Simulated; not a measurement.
System: BiPbBrO$_{2}$.

Space group I4mm; not relaxed (largest force 0.7 eV/Å); the calculation finds a residual pressure of about −6 GPa at this fixed cell. Spin-orbit coupling, left out here, splits and shifts the levels of such heavy elements, by tenths of an eV up to several eV. The cell comes from a database of computed structures, not from a measurement.

```cif
data_structure
_symmetry_space_group_name_H-M 'P 1'
_symmetry_Int_Tables_number 1
_cell_length_a 4.0099
_cell_length_b 4.0099
_cell_length_c 13.1932
_cell_angle_alpha 90.000
_cell_angle_beta 90.000
_cell_angle_gamma 90.000
_cell_volume 212.14
loop_
_atom_site_label
_atom_site_type_symbol
_atom_site_fract_x
_atom_site_fract_y
_atom_site_fract_z
_atom_site_occupancy
Bi1 Bi 0.00000 0.00000 0.34043 1
Bi2 Bi 0.50000 0.50000 0.84043 1
Pb1 Pb 0.50000 0.50000 0.15217 1
Pb2 Pb 0.00000 0.00000 0.65217 1
Br1 Br 0.50000 0.50000 0.49405 1
Br2 Br 0.00000 0.00000 0.99405 1
O1 O 0.00000 0.50000 0.25667 1
O2 O 0.50000 0.00000 0.75667 1
O3 O 0.50000 0.00000 0.25667 1
O4 O 0.00000 0.50000 0.75667 1
```

Method: DFT LDA, scalar-relativistic, plane waves, PAW.

Which states lie at the band edges, or at the Fermi level if it is a metal?

Answer. It is gapped, with a Kohn–Sham gap of 1.7 eV on the k-point mesh. The top of the valence band: O 2p (50 %), Br 4p (25 %) and Pb 6s (15 %) by Löwdin projection on a minimal orbital set; in space O about 50 %, Br about 30 %, Pb about 15 % and Bi little. The bottom of the conduction band: Bi 6p (65 %) and Pb 6p (10 %) by Löwdin projection on a minimal orbital set; in space Bi about 45 %, Br about 20 %, O about 20 % and Pb about 10 %.

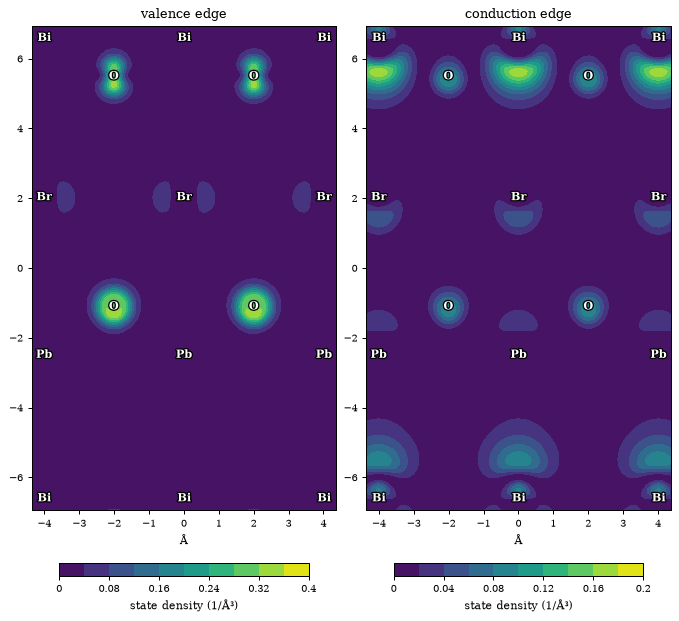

Computed densities of these states (windows −0.6 to 0.0 eV and +1.7 to +2.3 eV about the valence-band maximum) on the (010) plane of the conventional cell.

Core electrons are frozen (PAW), so the fields are smoothed inside the atomic spheres.

Cost of the run: 17 s on 2 threads of Arm Neoverse N1, with other jobs on the host, peak memory 0.43 GiB.
